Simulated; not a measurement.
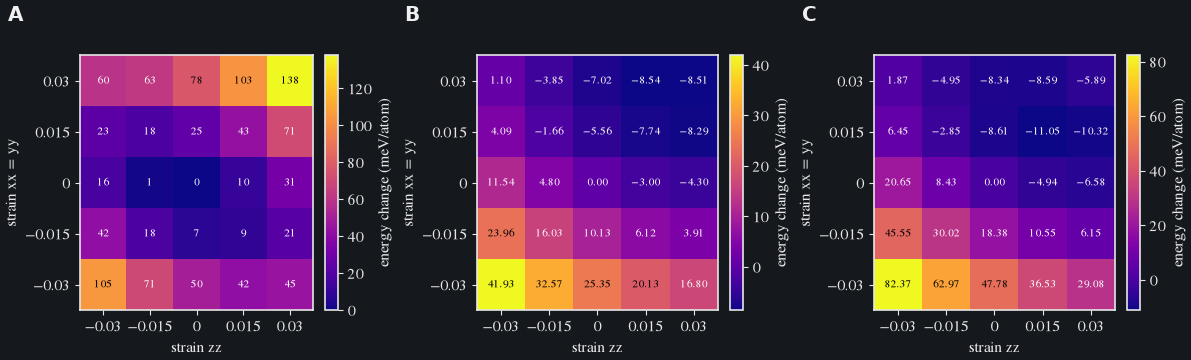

Each panel shows the map of the energy change over strain zz and strain xx = yy for one of these solids: CdF₂, Fm-3m (No. 225), 13.0 Å³/atom; CsBr, Pm-3m (No. 221), 39.4 Å³/atom; W, Im-3m (No. 229), 16.3 Å³/atom.

Calculation: biaxial strain in the xy plane and strain along z of a crystal, fractional coordinates fixed, by plane-wave density functional theory with PAW datasets, free energies less that of the undisturbed cell, pressure positive in compression. Level: PBE, no spin polarisation.

Question: Match the panels to the solids.

Answer: A is W (energy change from 0 meV/atom to 138 meV/atom); B is CsBr (energy change from −8.54 meV/atom to 41.93 meV/atom); C is CdF₂ (energy change from −11.05 meV/atom to 82.37 meV/atom).

For CdF₂, limits of the calculation: reference crystal is not relaxed.

For CsBr, limits of the calculation: reference crystal is not relaxed.

For W, limits of the calculation: reference crystal is not relaxed.

Cost: 73 of the runs behind this (PBE single point) needed 1.4 to 9.3 s of wall time each (median 2.6 s), on one thread of Arm Neoverse V1 or Arm Neoverse V2. The hosts were shared with other jobs. The program was a development build.
